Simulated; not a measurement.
**Cd$_{11}$F$_{24}$: one change and its effect**

System: Cd$_{11}$F$_{24}$ (defect cell, 35 atoms in the cell, total charge −2).
Method of run 1: DFT PBE, scalar-relativistic, plane waves, PAW, spin-polarised.

The structure derives from an entry of the Crystallography Open Database. Text and figures count atoms from 1; the logs count them from 0 in places.

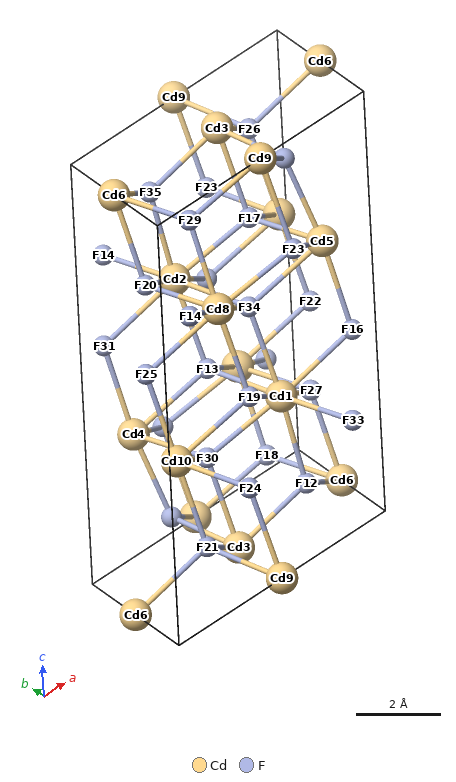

Figure 1. The structure as given in the input (ball-and-stick view of the cell of the calculation, seen slightly off an axis; atoms are numbered from 1 in the order of the input). Near neighbours in the crystal (not all of them lie inside the picture): Cd has 8 F at 2.25 to 2.39 Å; F has 3 Cd at 2.25 to 2.31 Å; F has 4 Cd at 2.27 to 2.39 Å.

**The input, run 1**
```yaml
crystal:
  lattice:
    - [-5.388, 5.388, 0.0]
    - [0.0, 5.388, 5.388]
    - [2.694, 8.082, -5.388]
  atoms:
    - { symbol: Cd, position: [0.6691461597, 0.3295621232, 0.3313451779] }
    - { symbol: Cd, position: [0.3301683556, 0.6699880203, 0.6693067444] }
    - { symbol: Cd, position: [0.4996446393, 0.4997983729, 0.0003736886] }
    - { symbol: Cd, position: [0.1647997541, 0.8359080654, 0.3281903394] }
    - { symbol: Cd, position: [0.8344994628, 0.1635750185, 0.6725807951] }
    - { symbol: Cd, position: [-0.0003151822, 0.4998621902, 0.0003170802] }
    - { symbol: Cd, position: [0.6704407134, 0.8360056231, 0.3280557885] }
    - { symbol: Cd, position: [0.3288605211, 0.1634708778, 0.6726665502] }
    - { symbol: Cd, position: [0.4995465652, -0.0001301227, 0.0004043273] }
    - { symbol: Cd, position: [0.1644998045, 0.3321615156, 0.3380279662] }
    - { symbol: Cd, position: [0.834766933, 0.6672925513, 0.6627253147] }
    - { symbol: F, position: [0.7765255823, 0.3606979793, 0.0849628817], spin: 0.15 }
    - { symbol: F, position: [0.4592940229, 0.6650916223, 0.4156553608], spin: 0.06 }
    - { symbol: F, position: [0.1293321525, -0.0026687594, 0.7434340806], spin: 0.1 }
    - { symbol: F, position: [0.3170791434, 0.8198131712, 0.084855077], spin: 0.13 }
    - { symbol: F, position: [0.9541846395, 0.1675884626, 0.4225625868] }
    - { symbol: F, position: [0.6277008667, 0.5017735411, 0.7451917399] }
    - { symbol: F, position: [0.7773210211, 0.8202551174, 0.0848059811], spin: 0.13 }
    - { symbol: F, position: [0.4550764113, 0.167476989, 0.4224845332] }
    - { symbol: F, position: [0.1248903686, 0.5018376124, 0.7454382071] }
    - { symbol: F, position: [0.2856327293, 0.3329661559, 0.0950193264], spin: 0.05 }
    - { symbol: F, position: [0.9583152112, 0.6659785017, 0.4164165446] }
    - { symbol: F, position: [0.6290197502, -0.0027098787, 0.7443378819] }
    - { symbol: F, position: [0.370125033, 0.0026221212, 0.2562675112] }
    - { symbol: F, position: [0.0410294127, 0.3333458044, 0.5843385292] }
    - { symbol: F, position: [0.7133932761, 0.6669452575, 0.9056408214], spin: 0.05 }
    - { symbol: F, position: [0.8743471703, 0.4975984765, 0.255448935] }
    - { symbol: F, position: [0.5443479269, 0.8317983697, 0.5783055563] }
    - { symbol: F, position: [0.2217240465, 0.1792890514, 0.9160356632], spin: 0.13 }
    - { symbol: F, position: [0.3715729908, 0.4976188105, 0.2556311458] }
    - { symbol: F, position: [0.0450316067, 0.8317210806, 0.578269656] }
    - { symbol: F, position: [0.6822605804, 0.1796197258, 0.9159214252], spin: 0.13 }
    - { symbol: F, position: [0.8701046451, 0.0022863952, 0.257150733], spin: 0.1 }
    - { symbol: F, position: [0.5398963964, 0.3345221847, 0.58498732], spin: 0.06 }
    - { symbol: F, position: [0.2225468614, 0.6392553938, 0.9158186959], spin: 0.15 }
magnetization:
  spin_polarized: true
total_charge: -2
basis:
  ecutwfc: 420
  fft_grid_basis: typed
kpoints:
  mp_grid: { grid: [2, 2, 2] }
hamiltonian:
  xc: pbe
scf:
  occupations: { method: gaussian, width: 0.05 }
output:
  forces: true
  stress: false
  eigenvalues: true
  bader: true
  write_density: true
  volumetric_format: npy
  populations: true
```

Launched with:
```bash
dft run input.yaml --threads 4 --pin off --max-ram 10240MiB --backend cpu --events-out ev --progress --plain --runs-dir out
```

Hardware: 4 threads of Arm Neoverse V1, 24 GiB of memory available, shared host.

**Output, shortened to warnings, some set-up lines, iterations and results (run 1)**
```
WARN: the starting moments were not kept: the SCF closed with an absolute magnetisation of 1.5e-5 μB, where they sum to 1.24 μB in size (12 sites). That is at most 0.1 of that sum. Measured as dr2_m measures the in/out step, that magnetisation stands 1.1e-11 eV from none, at or under the dr2_threshold of 1.0e-7 eV: it is no larger than a step whose dr2_m would equal this threshold. The system may …
Basis set: ecut = 420 eV, 9197 PW (Γ), exchange–correlation on 108×108×144 points (8 copies of the dense FFT grid, shifted against one another)
Symmetry: 1 space group operations
k-points: 8
Initial density: superposition of atomic densities (chi_scale 0.1, normalization cell, long waves kept (reshape's long-wave potential 0.65 eV rms))
[...]
SCF iter   1: F=—  HF=-110245.120581 eV  |F-HF|=—  |Δ(HF+E_count)|=         —  Δρ=1.05e-1 (↑1.05e-1 ↓9.95e-2)  dr2=1.66e2  dr2_m=1.29e-1  M=0.000 μB ∫|m|=0.342 μB  β_m=0.30  …
SCF iter   2: F=—  HF=-110203.288603 eV  |F-HF|=—  |Δ(HF+E_count)|=    4.18e1  Δρ=4.17e-2 (↑4.17e-2 ↓3.92e-2)  dr2=3.29e1  dr2_m=7.87e-2  M=0.000 μB ∫|m|=0.219 μB  β_m=0.30  …
SCF iter   3: F=—  HF=-110193.373258 eV  |F-HF|=—  |Δ(HF+E_count)|=    9.92e0  Δρ=1.72e-2 (↑1.57e-2 ↓1.72e-2)  dr2=4.39e0  dr2_m=4.52e-2  M=0.000 μB ∫|m|=0.154 μB  β_m=0.30  …
SCF iter   4: F=—  HF=-110192.098242 eV  |F-HF|=—  |Δ(HF+E_count)|=    1.28e0  Δρ=8.24e-3 (↑7.65e-3 ↓8.24e-3)  dr2=5.99e-1  dr2_m=2.53e-2  M=0.000 μB ∫|m|=0.117 μB  β_m=0.30  …
SCF iter   5: F=—  HF=-110191.968499 eV  |F-HF|=—  |Δ(HF+E_count)|=   1.30e-1  Δρ=3.88e-3 (↑3.88e-3 ↓3.11e-3)  dr2=1.13e-1  dr2_m=1.41e-2  M=0.000 μB ∫|m|=0.090 μB  β_m=0.30  …
[... 5 lines ...]
SCF iter  11: F=—  HF=-110191.996947 eV  |F-HF|=—  |Δ(HF+E_count)|=   7.55e-4  Δρ=3.47e-5 (↑3.47e-5 ↓2.51e-5)  dr2=1.17e-5  dr2_m=5.01e-7  M=0.000 μB ∫|m|=0.001 μB  β_m=0.82  …
SCF iter  12: F=—  HF=-110191.996958 eV  |F-HF|=—  |Δ(HF+E_count)|=   1.18e-5  Δρ=8.63e-6 (↑4.06e-6 ↓8.63e-6)  dr2=3.03e-7  dr2_m=9.08e-8  M=0.000 μB ∫|m|=0.000 μB  β_m=0.90  …
SCF iter  13: F=—  HF=-110191.996959 eV  |F-HF|=—  |Δ(HF+E_count)|=   1.98e-7  Δρ=5.83e-6 (↑5.83e-6 ↓3.83e-6)  dr2=2.48e-7  dr2_m=8.39e-9  M=0.000 μB ∫|m|=0.000 μB  β_m=0.76  …
SCF iter  14: F=-110191.996959 eV  HF=-110191.996959 eV  |F-HF|=5.82e-10  |Δ(HF+E_count)|=   4.43e-8  Δρ=6.55e-7 (↑6.55e-7 ↓6.13e-7)  dr2=5.89e-9  dr2_m=1.47e-10  M=0.000 μB …
SCF 1 converged in 14 iterations: F = -110191.996959 eV  dr2 = 5.89e-9
WARN: the starting moments were not kept: the SCF closed with an absolute magnetisation of 1.5e-5 μB, where they sum to 1.24 μB in size (12 sites). That is at most 0.1 of that sum. Measured as dr2_m measures the in/out step, that magnetisation stands 1.1e-11 eV from none, at or under the …
SCF converged after 14 iterations
Magnetization: 0.0000 μB (195.0000 up, 195.0000 down)
Absolute magnetization: 0.0000 μB (∫|ρ↑−ρ↓|, with the PAW one-centre terms)
Spin contamination: 0.0000 ħ² per cell (⟨S²⟩ above its minimum at these occupations)
[...]
```

Run 2 used a changed input.

**The two runs side by side**

```tsv
quantity	run 1	run 2
outcome	converged	converged
free energy per atom (eV)	−3148.3428	−3148.6645
energy per atom, smearing taken to zero (eV)	−3148.3428	−3148.6642
gap on the mesh (eV)	2.75	0.00
net moment of the cell (μB)	0.00	1.94
absolute moment of the cell (μB)	0.00	2.11
largest force (eV/Å)	0.385	0.026
SCF iterations	14	29
irreducible k-points	8	8
plane waves at Γ	9197	9197
wall time (shared host)	1.9 min	2.4 min
```

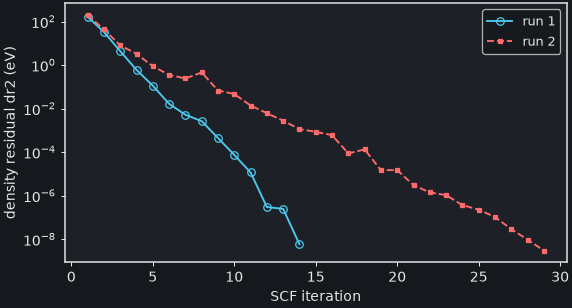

Figure 2. Convergence of the two runs: density residual dr2 against the SCF iteration. Run 1 takes 14 iterations in all, and run 2 takes 29.

What was changed in the input?

The change (lines with − go, lines with + come):
```diff
-total_charge: -2
```

The total energies belong to different systems, so their difference says nothing on which is more stable or more accurate. The gap of 2.75 eV on the mesh closes. The net moment of the cell goes from 0.00 to 1.94 μB. The largest force goes from 0.385 to 0.026 eV/Å. A charged cell is computed with a uniform neutralising background, so its energy and pressure depend on the cell and aren't those of a real crystal. The SCF takes 29 iterations against 14.

**Output, shortened to warnings, some set-up lines, iterations and results (run 2)**
```
Basis set: ecut = 420 eV, 9197 PW (Γ), exchange–correlation on 108×108×144 points (8 copies of the dense FFT grid, shifted against one another)
Symmetry: 1 space group operations
k-points: 8
Initial density: superposition of atomic densities (chi_scale 0.1, normalization cell, long waves kept (reshape's long-wave potential 0.65 eV rms))
[...]
SCF iter   1: F=—  HF=-110268.367636 eV  |F-HF|=—  |Δ(HF+E_count)|=         —  Δρ=1.10e-1 (↑1.06e-1 ↓1.10e-1)  dr2=2.00e2  dr2_m=3.96e-1  M=1.713 μB ∫|m|=1.853 μB  β_m=0.30  …
SCF iter   2: F=—  HF=-110218.501617 eV  |F-HF|=—  |Δ(HF+E_count)|=    4.99e1  Δρ=4.76e-2 (↑4.37e-2 ↓4.76e-2)  dr2=4.33e1  dr2_m=2.14e-1  M=1.947 μB ∫|m|=2.044 μB  β_m=0.30  …
SCF iter   3: F=—  HF=-110205.746676 eV  |F-HF|=—  |Δ(HF+E_count)|=    1.28e1  Δρ=2.30e-2 (↑2.03e-2 ↓2.30e-2)  dr2=8.10e0  dr2_m=1.28e-1  M=1.838 μB ∫|m|=1.939 μB  β_m=0.30  …
SCF iter   4: F=—  HF=-110204.129450 eV  |F-HF|=—  |Δ(HF+E_count)|=    1.62e0  Δρ=1.65e-2 (↑1.35e-2 ↓1.65e-2)  dr2=3.28e0  dr2_m=1.02e-1  M=1.759 μB ∫|m|=1.883 μB  β_m=0.30  …
SCF iter   5: F=—  HF=-110203.336109 eV  |F-HF|=—  |Δ(HF+E_count)|=   7.93e-1  Δρ=9.11e-3 (↑7.44e-3 ↓9.11e-3)  dr2=8.86e-1  dr2_m=4.34e-2  M=1.876 μB ∫|m|=1.991 μB  β_m=0.30  …
[... 20 lines ...]
SCF iter  26: F=—  HF=-110203.258122 eV  |F-HF|=—  |Δ(HF+E_count)|=   1.60e-9  Δρ=2.84e-6 (↑1.21e-6 ↓2.84e-6)  dr2=1.05e-7  dr2_m=7.46e-9  M=1.936 μB ∫|m|=2.114 μB  β_m=0.46  …
SCF iter  27: F=—  HF=-110203.258122 eV  |F-HF|=—  |Δ(HF+E_count)|=   3.58e-9  Δρ=2.27e-6 (↑8.59e-7 ↓2.27e-6)  dr2=2.88e-8  dr2_m=5.86e-9  M=1.936 μB ∫|m|=2.114 μB  β_m=0.44  …
SCF iter  28: F=—  HF=-110203.258122 eV  |F-HF|=—  |Δ(HF+E_count)|=   5.56e-9  Δρ=1.10e-6 (↑5.48e-7 ↓1.10e-6)  dr2=9.64e-9  dr2_m=1.87e-9  M=1.936 μB ∫|m|=2.114 μB  β_m=0.53  …
SCF iter  29: F=-110203.258122 eV  HF=-110203.258122 eV  |F-HF|=1.31e-9  |Δ(HF+E_count)|=   5.34e-9  Δρ=4.01e-7 (↑2.54e-7 ↓4.01e-7)  dr2=2.99e-9  dr2_m=1.18e-10  M=1.936 μB …
SCF 1 converged in 29 iterations: F = -110203.258122 eV  dr2 = 2.99e-9
SCF converged after 29 iterations
Magnetization: 1.9364 μB (194.9682 up, 193.0318 down)
Absolute magnetization: 2.1122 μB (∫|ρ↑−ρ↓|, with the PAW one-centre terms)
Spin contamination: 0.0040 ħ² per cell (⟨S²⟩ above its minimum at these occupations)
Per-site moments (μB) at R_I (Å): [(0.016878919071799992, 0.9355289559154003), (0.016817459193074417, 0.9356248704272043), (0.04700843701176426, 0.9300648065503286), (0.015169022923122244, 0.9395524591859167), (0.015193832019787941, 0.9394576796421608), (0.04465220016576726, 0.9320815957166292), …
Free energy (F): -110203.258122 eV
Harris-Foulkes:  -110203.258122 eV  (|F-HF|=1.31e-9)
Internal energy: -110203.235557 eV  (E = F + TS)
E sigma→0 (E₀):  -110203.246840 eV
Entropy (-TS):   -0.022565 eV (-0.645 meV/atom)
Fermi energy:    5.428476 eV
--- Per-component energies (eV) ---
  E_band       = -5694.910748
  E_kinetic    = 10505.964977
  E_local      = -51192.547002  (includes V_loc(G=0)·N_el)
  E_nonlocal   = 2173.063861
  E_hartree    = 22635.286289
  E_xc         = -3843.691298
  E_vxc        = -4871.779033  (∫ρ·V_xc dr)
  E_paw        = -49761.756136  (= ΣΔE_a)
  E_vpaw       = -7580.241289  (= ΣTr[D̂ρ^β])
  E_aug_tail   = 0.049681  (compensation charges beyond the density's cutoff)
  E_ewald      = -40719.605928
  E_smearing   = -0.022565  (= −TS)
  E_closure    = 0.000000  (closes the sum)
  Σ components = -110203.258122   (vs F -110203.258122, Δ=0.00e0)
--- Forces (eV/Å), atoms counted from 1 ---
[...]
```

For run 1: Warnings: starting moments were lost or changed. For run 2: The k-point mesh may be coarse for a cell of this size, so the results may not be converged.
